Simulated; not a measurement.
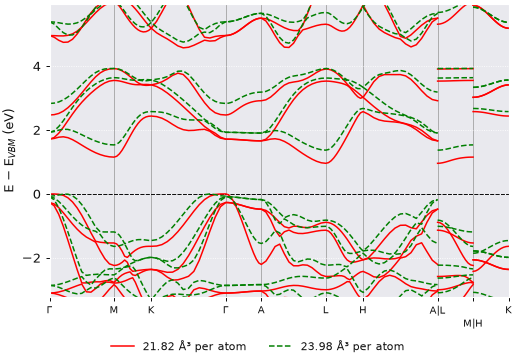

Band structures of ZrS₂, space group P-3m1, 3 atoms in the cell, in two conditions, on a common k axis. Each is counted from its own valence-band top. Method: DFT r2SCAN, scalar-relativistic, plane waves, PAW, no spin polarisation.

**What does the change do to the gap?**

At 21.82 Å³ per atom the gap along the path is 0.96 eV, indirect; at 23.98 Å³ per atom the gap along the path is 1.37 eV, indirect. The change is 0.41 eV from the first to the second.

The top valence band spans 2.1 eV in the first set and 1.8 eV in the second.

Timing: of two timed runs behind this (r2SCAN single point), the shorter needed 56 s of wall time and the longer 75 s, on one thread of Arm Neoverse V2 or Intel Xeon Platinum 8259CL (Skylake/Cascade Lake). Shared hosts; development build.
